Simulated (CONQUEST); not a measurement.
# CaGa2: 7 runs along one coordinate

System: CaGa2 (P6/mmm, 6 atoms in the cell).
Method: Kohn-Sham DFT of a periodic cell, PBE, PseudoDojo NC PBE, no spin polarisation (CONQUEST 1.3).

The 7 runs differ only in the geometry, by an even scaling of the cell at fixed fractional positions. The structure derives from a Materials Project entry.

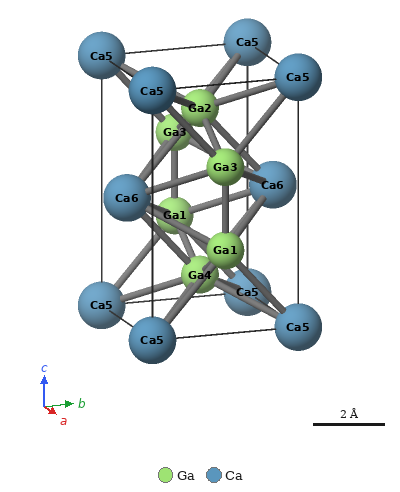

Figure 1. The structure of run 4 (ball-and-stick view of the cell of the calculation, seen slightly off an axis; atoms are numbered from 1 in the order of the input).

### Input of run 4
```
IO.Title CaGa2
IO.Coordinates coords.dat
IO.FractionalAtomicCoords T
IO.Iprint 2
IO.Iprint_init 1
General.NumberOfSpecies 2
General.PseudopotentialType hamann
AtomMove.TypeOfRun static
AtomMove.FullStress T
Grid.PointsAlongX 40
Grid.PointsAlongY 48
Grid.PointsAlongZ 72
DM.SolutionMethod diagon
Diag.MPMesh T
Diag.GammaCentred T
Diag.MPMeshX 6
Diag.MPMeshY 6
Diag.MPMeshZ 4
Diag.kT 0.00183747
minE.SCTolerance 1e-6
SC.MaxIters 100
IO.AtomChargeOutput T
%block ChemicalSpeciesLabel
1 69.720 Ga
2 40.080 Ca
%endblock
```

Command:
```bash
OMP_NUM_THREADS=1 Conquest
```

Lattice vectors (Å) and fractional positions of run 4:
```
   4.238858    0.000000    0.000000
   0.000000    4.416409    0.000000
   0.000000    0.000000    7.341918
Ga  0.000000  0.500000  0.333333
Ga  0.500000  0.500000  0.833333
Ga  0.000000  0.500000  0.666667
Ga  0.500000  0.500000  0.166667
Ca  0.000000  0.000000  0.000000
Ca  0.500000  0.000000  0.500000
```

Run 5 has the same physical settings and fractional positions; its lattice vectors (Å) are:
```
   4.266931    0.000000    0.000000
   0.000000    4.445658    0.000000
   0.000000    0.000000    7.390541
```

### Results, with one run withheld

```tsv
run	volume per atom (Å³)	free energy per atom, from the lowest run given (meV)	pressure (GPa)
1	21.533	34.85	5.94
2	21.991	20.04	4.40
3	22.449	9.85	2.72
4	22.907	3.85	1.61
5	23.366	?	?
6	23.824	0.00	−0.42
7	24.282	2.75	−1.41
```

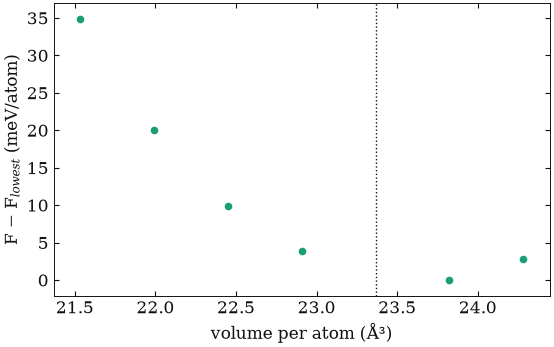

Figure 2. Free energy per atom of the runs given; the dotted line marks run 5.

What should run 5 give?

A cubic polynomial in V^(−2/3) (the Birch–Murnaghan form), fitted to the 6 runs given, misses them by at most 0.32 meV per atom. With x = V^(−2/3) − 0.12438 Å⁻², it reads F = 4.7556 + 3296.1 x + 5.8592e+05 x² + 4.6408e+06 x³ (meV per atom). At run 5 it gives 0.44 meV per atom, and the run itself gives 0.48. The slope of the fit gives a pressure −dF/dV of 0.55 GPa there, and the run prints 0.77 GPa. The two needn't agree exactly: the fit is approximate, and the printed stress carries an error of its own. The fit has its minimum at 23.622 Å³ per atom, where V d²F/dV² gives 48.5 GPa. Cell shape and fractional positions are held, so this is the stiffness under even scaling; the relaxed bulk modulus wasn't computed.

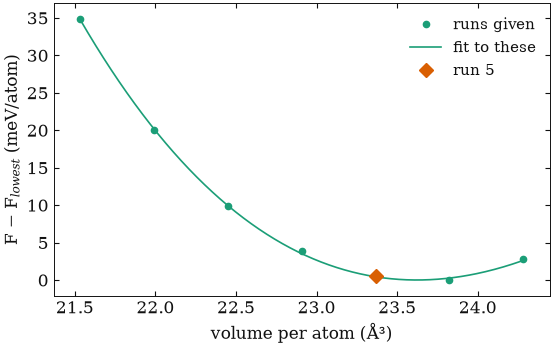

Figure 3. The fit and the withheld run.

### Some lines of the output (run 5)
```
[...]
          DFT Total Energy                 :      -383.350926188747394 Ha
          Free Energy (E-TS)               :      -383.364397246819976 Ha
          DFT Total Energy                 :      -383.361605448659532 Ha
          Free Energy (E-TS)               :      -383.363246043329013 Ha
          DFT Total Energy                 :      -383.362310954995451 Ha
          Free Energy (E-TS)               :      -383.363285309256923 Ha
          DFT Total Energy                 :      -383.362334662587330 Ha
          Free Energy (E-TS)               :      -383.363285727993116 Ha
          DFT Total Energy                 :      -383.362342332280434 Ha
          Free Energy (E-TS)               :      -383.363285826685967 Ha
          DFT Total Energy                 :      -383.362342423601774 Ha
      | Free Energy as E-TS      =      -383.363285826685967 Ha
      |* DFT total energy        =      -383.362342423601774 Ha
    force: Average pressure:      0.77382126 GPa
```

Notes: With a small basis of atomic orbitals these values can differ much from converged plane-wave results.

Timing: 7 timed runs behind this (PBE equation of state) took 1.9 to 2.3 min of wall time each (median 2 min), on one thread of Intel Xeon Platinum 8559C (Emerald Rapids). The hosts were shared with other jobs, which can slow a run.
